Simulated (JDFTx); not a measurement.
**Electronic-structure run of AlN**

System: AlN (P6₃mc, 4 atoms in the cell).
Method: Kohn-Sham DFT of a periodic cell, TASK, SG15-PBE-1.2, no spin polarisation (JDFTx 1.7.0 (patched build)).

The structure derives from an entry of the Crystallography Open Database.

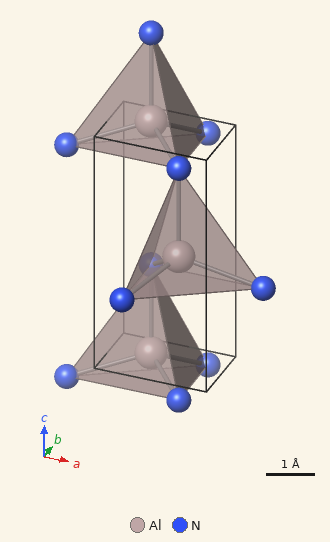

The structure (polyhedral view of the cell of the calculation, seen slightly off an axis; polyhedra are completed across the faces of the cell).

Input file
```
lattice \
    3.1130000000    -1.5565000000     0.0000000000 \
    0.0000000000     2.6959370820     0.0000000000 \
    0.0000000000     0.0000000000     4.9810000000
latt-scale 1.889726124626 1.889726124626 1.889726124626
coords-type Lattice
ion Al     0.6666666667     0.3333333333     0.5000000000 1
ion Al     0.3333333333     0.6666666667     0.0000000000 1
ion N      0.6666666667     0.3333333333     0.8800000000 1
ion N      0.3333333333     0.6666666667     0.3800000000 1

ion-species pseudo/Al.upf
ion-species pseudo/N.upf
elec-cutoff 40 320
elec-ex-corr mgga-x-task lda-c-pw
elec-smearing Fermi 0.0018374661
elec-n-bands 23
electronic-minimize nIterations 30 energyDiffThreshold 1e-06
davidson-band-ratio 1.3
forces-output-coords Cartesian
include path.kpoints
symmetries none
fix-electron-density run.$VAR

dump-name bands.$VAR
dump End Ecomponents EigStats BandEigs Kpoints Forces
```

File path.kpoints
```
kpoint +0.0000000000 +0.0000000000 +0.0000000000 0.020000000000
kpoint +0.0833333333 +0.0000000000 +0.0000000000 0.020000000000
kpoint +0.1666666667 +0.0000000000 +0.0000000000 0.020000000000
kpoint +0.2500000000 +0.0000000000 +0.0000000000 0.020000000000
kpoint +0.3333333333 +0.0000000000 +0.0000000000 0.020000000000
kpoint +0.4166666667 +0.0000000000 +0.0000000000 0.020000000000
kpoint +0.5000000000 +0.0000000000 +0.0000000000 0.020000000000
kpoint +0.4444444444 +0.1111111111 +0.0000000000 0.020000000000
kpoint +0.3888888889 +0.2222222222 +0.0000000000 0.020000000000
kpoint +0.3333333333 +0.3333333333 +0.0000000000 0.020000000000
kpoint +0.2916666667 +0.2916666667 +0.0000000000 0.020000000000
kpoint +0.2500000000 +0.2500000000 +0.0000000000 0.020000000000
kpoint +0.2083333333 +0.2083333333 +0.0000000000 0.020000000000
kpoint +0.1666666667 +0.1666666667 +0.0000000000 0.020000000000
kpoint +0.1250000000 +0.1250000000 +0.0000000000 0.020000000000
kpoint +0.0833333333 +0.0833333333 +0.0000000000 0.020000000000
kpoint +0.0416666667 +0.0416666667 +0.0000000000 0.020000000000
kpoint +0.0000000000 +0.0000000000 +0.0000000000 0.020000000000
kpoint +0.0000000000 +0.0000000000 +0.1666666667 0.020000000000
kpoint +0.0000000000 +0.0000000000 +0.3333333333 0.020000000000
kpoint +0.0000000000 +0.0000000000 +0.5000000000 0.020000000000
kpoint +0.0714285714 +0.0000000000 +0.5000000000 0.020000000000
kpoint +0.1428571429 +0.0000000000 +0.5000000000 0.020000000000
kpoint +0.2142857143 +0.0000000000 +0.5000000000 0.020000000000
kpoint +0.2857142857 +0.0000000000 +0.5000000000 0.020000000000
kpoint +0.3571428571 +0.0000000000 +0.5000000000 0.020000000000
kpoint +0.4285714286 +0.0000000000 +0.5000000000 0.020000000000
kpoint +0.5000000000 +0.0000000000 +0.5000000000 0.020000000000
kpoint +0.4583333333 +0.0833333333 +0.5000000000 0.020000000000
kpoint +0.4166666667 +0.1666666667 +0.5000000000 0.020000000000
kpoint +0.3750000000 +0.2500000000 +0.5000000000 0.020000000000
kpoint +0.3333333333 +0.3333333333 +0.5000000000 0.020000000000
kpoint +0.2962962963 +0.2962962963 +0.5000000000 0.020000000000
kpoint +0.2592592593 +0.2592592593 +0.5000000000 0.020000000000
kpoint +0.2222222222 +0.2222222222 +0.5000000000 0.020000000000
kpoint +0.1851851852 +0.1851851852 +0.5000000000 0.020000000000
kpoint +0.1481481481 +0.1481481481 +0.5000000000 0.020000000000
kpoint +0.1111111111 +0.1111111111 +0.5000000000 0.020000000000
kpoint +0.0740740741 +0.0740740741 +0.5000000000 0.020000000000
kpoint +0.0370370370 +0.0370370370 +0.5000000000 0.020000000000
kpoint +0.0000000000 +0.0000000000 +0.5000000000 0.020000000000
kpoint +0.5000000000 +0.0000000000 +0.5000000000 0.020000000000
kpoint +0.5000000000 +0.0000000000 +0.3333333333 0.020000000000
kpoint +0.5000000000 +0.0000000000 +0.1666666667 0.020000000000
kpoint +0.5000000000 +0.0000000000 +0.0000000000 0.020000000000
kpoint +0.3333333333 +0.3333333333 +0.0000000000 0.020000000000
kpoint +0.3333333333 +0.3333333333 +0.1250000000 0.020000000000
kpoint +0.3333333333 +0.3333333333 +0.2500000000 0.020000000000
kpoint +0.3333333333 +0.3333333333 +0.3750000000 0.020000000000
kpoint +0.3333333333 +0.3333333333 +0.5000000000 0.020000000000
```

Hardware: 1 thread of Intel Xeon (Sapphire Rapids), 16 GiB of memory available, shared host.

Run as:
```bash
jdftx -c 1 -i bands.in -o bands.out
```

Output
```
*************** JDFTx 1.7.0 (patched build) ***************

Input parsed successfully to the following command list (including defaults):
[... the input with its defaults ...]

---------- Initializing the Grid ----------
R =
[      5.88272     -2.94136            0  ]
[            0      5.09458            0  ]
[            0            0      9.41273  ]
unit cell volume = 282.099
G =
[    1.06808   0.616654         -0  ]
[          0    1.23331          0  ]
[          0         -0    0.66752  ]
Minimum fftbox size, Smin = [  48  48  76  ]
Chosen fftbox size, S = [  48  48  80  ]

---------- Initializing tighter grid for wavefunction operations ----------
R =
[      5.88272     -2.94136            0  ]
[            0      5.09458            0  ]
[            0            0      9.41273  ]
unit cell volume = 282.099
G =
[    1.06808   0.616654         -0  ]
[          0    1.23331          0  ]
[          0         -0    0.66752  ]
Minimum fftbox size, Smin = [  36  36  56  ]
Chosen fftbox size, S = [  36  36  56  ]

---------- Exchange Correlation functional ----------
Initialized LibXC exchange functional 'TASK exchange of Aschebrock and Kuemmel'
Initialized LibXC correlation functional 'Perdew & Wang'

---------- Setting up pseudopotentials ----------
Width of ionic core gaussian charges (only for fluid interactions / plotting) set to 0

Reading pseudopotential file 'pseudo/Al.upf':
  'Al' pseudopotential, 'PBE' functional
  Generated using ONCVPSP code by D. R. Hamann
  11 valence electrons, 0 orbitals, 4 projectors, 602 radial grid points, with lMax = 1
  Core radius for overlap checks: 2.11 bohrs.

Reading pseudopotential file 'pseudo/N.upf':
  'N' pseudopotential, 'PBE' functional
  Generated using ONCVPSP code by D. R. Hamann
  5 valence electrons, 0 orbitals, 4 projectors, 602 radial grid points, with lMax = 1
  Core radius for overlap checks: 1.35 bohrs.

Initialized 2 species with 4 total atoms.

Folded 50 k-points by 1x1x1 to 50 k-points.

---------- Setting up k-points, bands, fillings ----------
No reducable k-points.
Computing the number of bands and number of electrons
Calculating initial fillings.
nElectrons:  32.000000   nBands: 23   nStates: 50

----- Setting up reduced wavefunction bases (one per k-point) -----
average nbasis = 3411.840 , ideal nbasis = 3408.678

---------- Setting up ewald sum ----------
Optimum gaussian width for ewald sums = 2.076670 bohr.
Real space sum over 1089 unit cells with max indices [  5  5  4  ]
Reciprocal space sum over 2873 terms with max indices [  6  6  8  ]

---------- Allocating electronic variables ----------
Reading n from file 'run.n' ... done
Reading tau from file 'run.tau' ... done
Initializing wave functions:  (No orbitals for LCAO)  bandwidth-limited random numbers

----------- Band structure minimization -------------
Minimization will be done independently for each quantum number.

---- Minimization of quantum number:     0  [ +0.0000000 +0.0000000 +0.0000000 ]  0.040000000 ----
BandDavidson: Iter:   0  Eband: +0.502513403571759
BandDavidson: Iter:   1  Eband: -0.138583664188296  dEband: -6.410971e-01
BandDavidson: Iter:   2  Eband: -0.411866122608712  dEband: -2.732825e-01
BandDavidson: Iter:   3  Eband: -0.477501509840747  dEband: -6.563539e-02
[... 742 lines of inner loops ...]
BandDavidson: Iter:  10  Eband: -0.514010005020711  dEband: -1.832418e-06
BandDavidson: Iter:  11  Eband: -0.514010467720291  dEband: -4.626996e-07
BandDavidson: Converged (dEband<1.000000e-06)
	FillingsUpdate:  mu: +0.503231103  nElectrons: 32.000000

Dumping 'bands.eigStats' ...
	eMin: -3.584366 at state 17 ( [ +0.000000 +0.000000 +0.000000 ] spin 0 )
	HOMO: +0.348064 at state 17 ( [ +0.000000 +0.000000 +0.000000 ] spin 0 )
	mu  : +0.503231
	LUMO: +0.550612 at state 0 ( [ +0.000000 +0.000000 +0.000000 ] spin 0 )
	eMax: +0.951312 at state 29 ( [ +0.416667 +0.166667 +0.500000 ] spin 0 )
	HOMO-LUMO gap: +0.202548
	Optical gap  : +0.202548 at state 17 ( [ +0.000000 +0.000000 +0.000000 ] spin 0 )
Done!
```

Summary

- outcome: converged
- space group (tolerance 0.01 Å): P6₃mc (186)
- electrons treated: 32
- gap on the band path: 5.51 eV
- wall time: 91 s
- peak memory: 0.13 GiB

Notes

Points of doubt noted for this run: coarse mesh; metagga forces on grid. The k-point mesh may be coarse for a cell of this size, so the results may not be converged.
